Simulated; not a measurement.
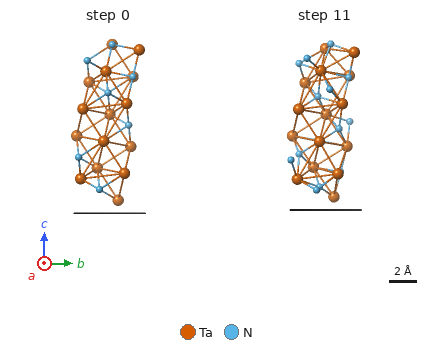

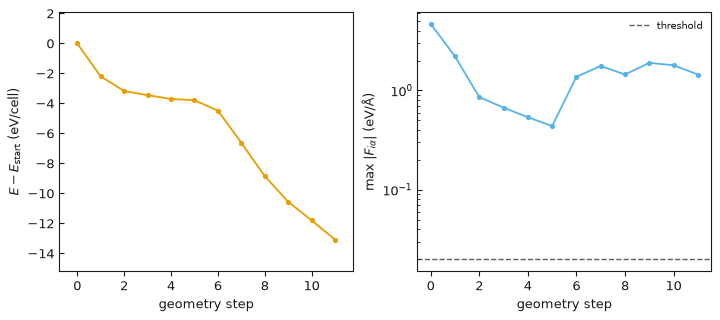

First and last geometry of a relaxation of a slab of composition TaN (cut from the P6/mmm phase), with the history of the run. The picture is a ball-and-stick view of the cell of the calculation, outlined in the plane, without the vacuum, seen along the a axis.

Case: (1 0 1) slab, atoms relaxed. The slab is the (1 0 1) face of TaN.

Method: DFT PBEsol, scalar-relativistic, plane waves, PAW.

Input
```yaml
crystal:
  lattice:
    - [5.2050894098, 0.0, 0.0]
    - [-2.6025447049, 5.3619526793, 0.0]
    - [0.0, 0.0, 26.7982473639]
  atoms:
    - { symbol: Ta, position: [0.3088966308, 0.6177932616, 0.2798690488] }
    - { symbol: "N", position: [0.4266898924, 0.3533797847, 0.3102319386] }
    - { symbol: "N", position: [0.9266898924, 0.3533797847, 0.3102319386] }
    - { symbol: Ta, position: [0.5444831539, 0.0889663079, 0.3405948285] }
    - { symbol: Ta, position: [0.8533797847, 0.7067595694, 0.3557762734] }
    - { symbol: "N", position: [0.3533797847, 0.7067595694, 0.3557762734] }
    - { symbol: Ta, position: [0.1622764155, 0.324552831, 0.3709577183] }
    - { symbol: "N", position: [0.2800696771, 0.0601393542, 0.4013206081] }
    - { symbol: "N", position: [0.7800696771, 0.0601393542, 0.4013206081] }
    - { symbol: Ta, position: [0.3978629387, 0.7957258773, 0.4316834979] }
    - { symbol: Ta, position: [0.7067595694, 0.4135191389, 0.4468649428] }
    - { symbol: "N", position: [0.2067595694, 0.4135191389, 0.4468649428] }
    - { symbol: Ta, position: [0.0156562002, 0.0313124005, 0.4620463877] }
    - { symbol: "N", position: [0.1334494618, 0.7668989236, 0.4924092775] }
    - { symbol: "N", position: [0.6334494618, 0.7668989236, 0.4924092775] }
    - { symbol: Ta, position: [0.2512427234, 0.5024854468, 0.5227721674] }
    - { symbol: Ta, position: [0.5601393542, 0.1202787083, 0.5379536123] }
    - { symbol: "N", position: [0.0601393542, 0.1202787083, 0.5379536123] }
    - { symbol: Ta, position: [0.869035985, 0.7380719699, 0.5531350572] }
    - { symbol: "N", position: [0.9868292465, 0.473658493, 0.583497947] }
    - { symbol: "N", position: [0.4868292465, 0.473658493, 0.583497947] }
    - { symbol: Ta, position: [0.1046225081, 0.2092450162, 0.6138608368] }
    - { symbol: Ta, position: [0.4135191389, 0.8270382778, 0.6290422817] }
    - { symbol: "N", position: [0.9135191389, 0.8270382778, 0.6290422817] }
    - { symbol: Ta, position: [0.7224157697, 0.4448315393, 0.6442237266] }
    - { symbol: "N", position: [0.8402090312, 0.1804180625, 0.6745866164] }
    - { symbol: "N", position: [0.3402090312, 0.1804180625, 0.6745866164] }
    - { symbol: Ta, position: [0.9580022928, 0.9160045856, 0.7049495063] }
    - { symbol: Ta, position: [0.2668989236, 0.5337978472, 0.7201309512] }
    - { symbol: "N", position: [0.7668989236, 0.5337978472, 0.7201309512] }
basis:
  ecutwfc: 420
kpoints:
  mp_grid: { grid: [8, 7, 1] }
hamiltonian:
  xc: pbesol
scf:
  occupations: { method: gaussian, width: 0.1 }
output:
  forces: true
  eigenvalues: true
  write_density: true
  write_potential: true
  elf: true
  volumetric_format: npy
relax:
  adjacent_minimum: "off"
  f_tol: 0.02
  max_steps: 60
efield:
  axis: 3
  dipole_correction: true
  ramp_width: 0.04
```

Launched with:
```bash
dft run input.yaml --threads 4 --pin off --max-ram 10240MiB --backend cpu --events-out ev --progress --plain --runs-dir out
```

**Did the run converge, and what did it change?**

The run was cut off at its time limit before the relaxation converged, so the last structure is only a point on the way. After 11 geometry steps the energy has fallen by 13.076 eV per cell of the calculation. The largest force component goes from 4.7 to 1.4 eV/Å. The atom that moves furthest relative to the structure's centre is N21 (0.64 Å at 64° to the normal (−c side)). Largest moves by element: N 0.64 Å, Ta 0.45 Å. The cell doesn't change. Near-neighbour distances that change, for instance: Ta29–N30 2.603 → 3.400 Å, N21–Ta23 2.603 → 3.309 Å, Ta29–N30 (another image) 2.603 → 1.920 Å, Ta17–N20 2.603 → 3.238 Å. Bond angles that change, for instance: Ta19–N20–Ta22 180.0° → 146.1°, Ta19–N24–Ta28 180.0° → 146.7°, Ta16–N21–Ta25 180.0° → 148.3°.

```
step  E − E(0), meV/atom  largest force component, eV/Å
   0                0.00                         4.6846
   1              -72.98                         2.2049
   2             -105.62                         0.8590
   3             -114.90                         0.6717
   4             -123.24                         0.5381
   5             -126.14                         0.4383
   6             -149.20                         1.3744
   7             -220.59                         1.7640
   8             -294.65                         1.4487
   9             -351.82                         1.8963
  10             -393.19                         1.7951
  11             -435.87                         1.4465
```

The PBEsol relaxation behind this (30 atoms in its input) was stopped at its time limit after 38 min of wall time on 4 threads of Arm Neoverse V2, with a peak memory of 4.4 GiB. The host was shared, so the time is rough. The program was a development build.
